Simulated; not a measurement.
Ti$_{3}$Si

```yaml
crystal:
  lattice:
    - [5.52012, 0.00000, 0.00000]
    - [-2.76006, 4.78056, 0.00000]
    - [0.00000, 0.00000, 4.43841]
  atoms:
    - { symbol: Ti, position: [0.34321, 0.17161, 0.75000] }
    - { symbol: Ti, position: [0.82839, 0.17161, 0.75000] }
    - { symbol: Ti, position: [0.82839, 0.65679, 0.75000] }
    - { symbol: Ti, position: [0.65679, 0.82839, 0.25000] }
    - { symbol: Ti, position: [0.17161, 0.82839, 0.25000] }
    - { symbol: Ti, position: [0.17161, 0.34321, 0.25000] }
    - { symbol: Si, position: [0.33333, 0.66667, 0.75000] }
    - { symbol: Si, position: [0.66667, 0.33333, 0.25000] }
```

Space group P6₃/mmc; a cell that goes back to a database of computed crystals (as listed there, or changed since), not necessarily the ambient phase; computed without spin polarisation.

The calculation used an electronic-structure code, DFT LDA, scalar-relativistic, plane waves, PAW.

Predict the valence pseudo-density and electron localisation function between the atoms.

Ti–Si (2.76 Å): ρ at the midpoint is about 0.25 e/Å³; the ELF peaks at about 0.70 in the valence shell of Si, 1.0 Å from its nucleus, and is about 0.35 at the midpoint.

Does the calculation give a band gap?

It is gapless in this calculation (a metal or semimetal).

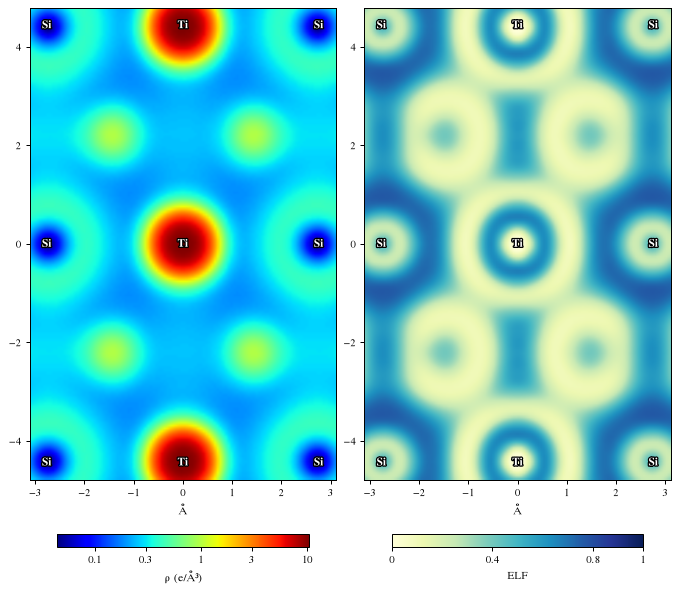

Computed valence pseudo-density and electron localisation function on the (100) plane of the conventional cell, in this order. Atoms just off the plane (Ti, 0.8 Å away) can leave unmarked features too.

In a PAW calculation such maps are meaningful between the atoms, not at the nuclei.

Run time: a run of the LDA cell relaxation behind this (8 atoms in its input) took 50 s on 2 threads of Arm Neoverse V1, with a peak memory of 0.49 GiB. Command: `dft run input.yaml --threads 2 --pin off --max-ram 6144MiB --backend cpu --events-out ev --progress --plain --runs-dir out`. The host was shared, so the time is rough. The program was a development build.
